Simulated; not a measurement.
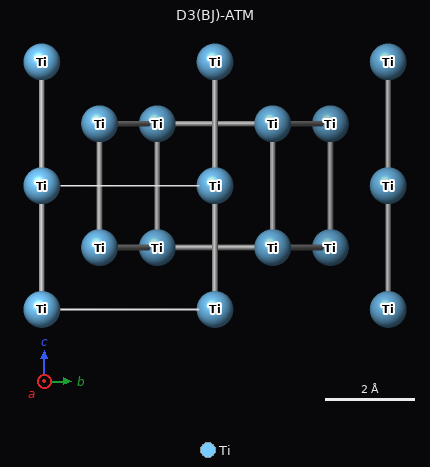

Crystalline Ti (set up in P6/mmm), relaxed (cell and atoms) with several dispersion corrections. The picture shows the result with D3(BJ)-ATM. The picture is a ball-and-stick view of the cell of the calculation, repeated 1 × 2 × 2 with one cell outlined, seen along the a axis.

Computed with an electronic-structure code: PBE, built-in PAW. (plane-wave cutoff 420 eV; k-point mesh 7 × 7 × 9; occupations fermi-dirac; smearing width 0.05 eV; no spin polarisation; cell and atoms relaxed; force threshold 0.01 eV/Å)

| dispersion correction | volume (Å³/atom) | a (Å) | c (Å) |
| --- | --- | --- | --- |
| D3(BJ)-ATM | 16.408 | 4.512 | 2.792 |
| D4 | ? | ? | ? |
| D3(BJ) | 16.243 | 4.495 | 2.784 |
| none | 17.143 | 4.580 | 2.831 |

> Fill in the missing row.

With D4 the volume falls between D3(BJ)-ATM (16.408) and none (17.143). The calculation gives 16.857 Å³/atom (a = 4.554 Å, c = 2.816 Å). In order of volume: D3(BJ) < D3(BJ)-ATM < D4 < none; the spread is 5.5 %.

Whether another phase lies lower wasn't checked.

Run times: 4 timed runs behind this (inputs of 3 atoms) took 5.6 to 8.4 s of wall time each, on 2 threads of Intel Xeon Platinum 8375C (Ice Lake). Of these: PBE cell relaxation, 5.6 s; PBE+D3(BJ) cell relaxation, 8.4 s. Each time covers all that its run computed. The hosts were shared, so the times are rough. The program was a development build.
